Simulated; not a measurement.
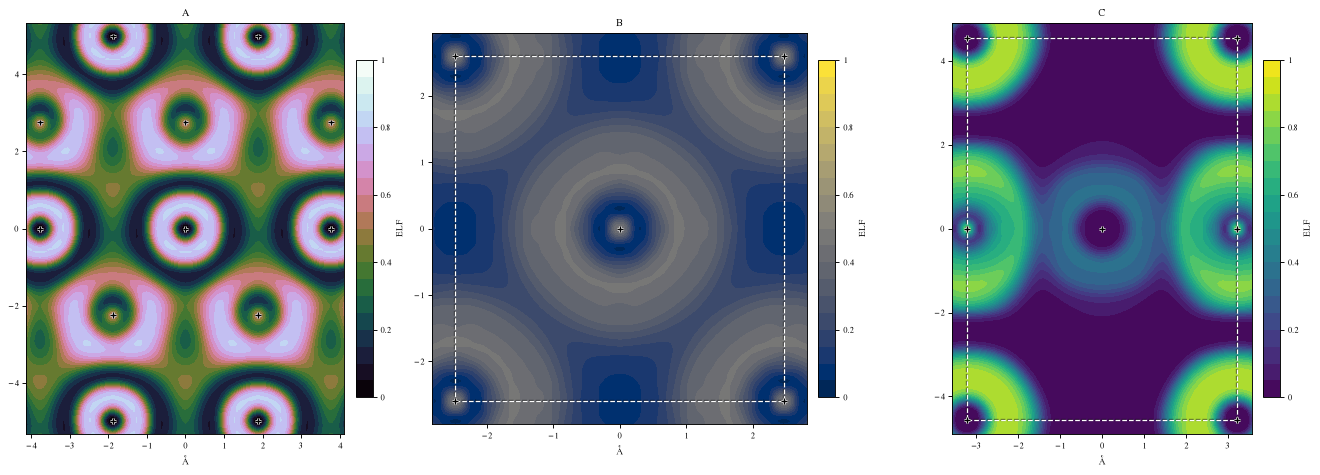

The ELF of 3 systems, each on a plane through atoms (crosses mark nuclei in the plane).

Method: DFT PBE, scalar-relativistic, plane waves, PAW.

System 1: ZrSi, the (001) plane of the conventional cell. Space group Cmcm.

```
Zr Si
1.0
     3.77154    0.00000    0.00000
     0.00000    9.96147    0.00000
     0.00000    0.00000    3.77009
Zr Si
4 4
Direct
  0.00000 0.64513 0.25000
  0.50000 0.14513 0.25000
  0.00000 0.35487 0.75000
  0.50000 0.85487 0.75000
  0.00000 0.92141 0.25000
  0.50000 0.42141 0.25000
  0.00000 0.07859 0.75000
  0.50000 0.57859 0.75000
```

System 2: Bi, the (010) plane of the calculation cell. Space group I4/mmm; a cell that goes back to a database of computed crystals (as listed there, or changed since), not necessarily the ambient phase.

System 3: CsSnI3, the (101) plane of the conventional cell. Space group Pm-3m.

```cif
data_structure
_symmetry_space_group_name_H-M 'P 1'
_symmetry_Int_Tables_number 1
_cell_length_a 6.4386
_cell_length_b 6.4386
_cell_length_c 6.4386
_cell_angle_alpha 90.000
_cell_angle_beta 90.000
_cell_angle_gamma 90.000
_cell_volume 266.92
loop_
_atom_site_label
_atom_site_type_symbol
_atom_site_fract_x
_atom_site_fract_y
_atom_site_fract_z
_atom_site_occupancy
Cs1 Cs 0.00000 0.00000 0.00000 1
Sn1 Sn 0.50000 0.50000 0.50000 1
I1 I 0.00000 0.50000 0.50000 1
I2 I 0.50000 0.00000 0.50000 1
I3 I 0.50000 0.50000 0.00000 1
```

Question: Which map belongs to which system?

Answer: Panel A is system 1, ZrSi: the plane holds Zr and Si. Zr–Si (2.75 Å): the ELF peaks at about 0.75 in the valence shell of Si, 0.9 Å from its nucleus, and is about 0.25 at the midpoint. Panel B is system 2, Bi: the plane holds Bi. Bi–Bi (3.59 Å): the ELF is about 0.25 at the midpoint; no localised pair shows between them. Panel C is system 3, CsSnI3: the plane holds Cs, Sn and I. Sn–I (3.22 Å): the ELF peaks at about 0.70 in the valence shell of I, 1.2 Å from its nucleus, and drops to about 0.30 between the two atoms.

Run times: 3 timed runs behind this (inputs of 4 to 5 atoms) needed 55 s to 2.7 min of wall time each, on one thread of Arm Neoverse V2 or Intel Xeon Platinum 8488C (Sapphire Rapids). Launch command: `dft run input.yaml --threads 1 --pin off --max-ram 2560MiB --backend cpu --events-out ev --progress --plain --runs-dir out`. The hosts were shared, and the program was a development build.
